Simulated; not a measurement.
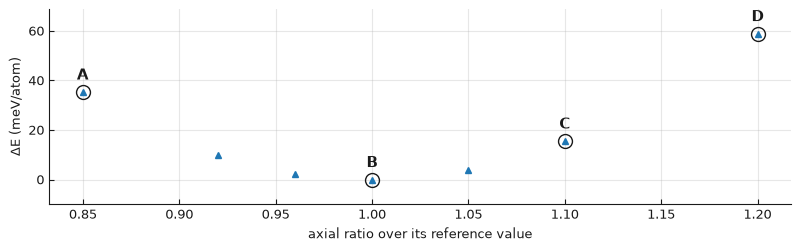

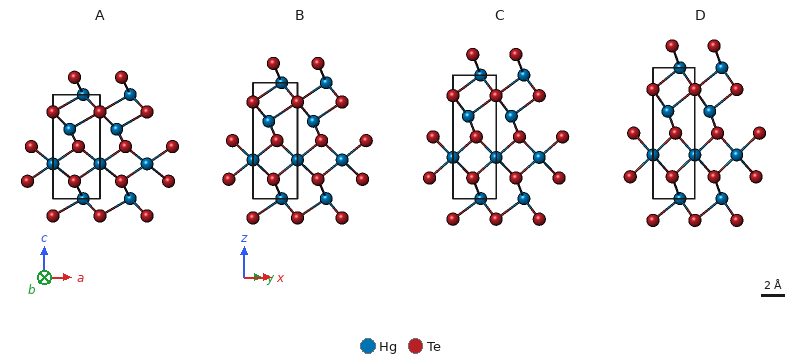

Crystalline HgTe (P3_221): the ratio of the cell's length along z to its lengths across, counted as 1 for the reference, is changed at fixed volume (a c/a path), with the atoms kept at their fractional coordinates. x, y and z are the Cartesian axes of the input. The lettered frames are marked on the plot. A ball-and-stick model of the cell of the calculation, repeated 2 × 2 × 1 with one cell outlined, seen along the b axis.

Level of theory: DFT PBEsol, scalar-relativistic, plane waves, PAW. Set-up: plane-wave cutoff 420 eV; k-point mesh 12 × 12 × 4; occupations gaussian; smearing width 0.03 eV; no spin polarisation. Energies (free energies at the smearing named) are counted from the relaxed crystal.

> Describe the profile.

The lowest computed point lies at the relative ratio 1.00 (0.0 meV/atom). The distortion keeps the space group P3_221. At the relative ratio 1.20 the cell of the drawing goes a 4.511 → 4.245 Å, b 4.511 → 4.245 Å, c 10.161 → 11.474 Å. The band gap on the mesh, 0.35 eV in the reference, closes at 1.20.

Cost: 7 of the runs behind this (PBEsol single point; inputs of 6 atoms) took 34 to 52 s of wall time each (median 37 s), on one thread of Intel Xeon 6975P-C (Granite Rapids). Launch command: `dft run input.yaml --threads 1 --pin off --max-ram 2560MiB --backend cpu --events-out ev --progress --plain --runs-dir out`. The hosts were shared, so the times are rough. The program was a development build.
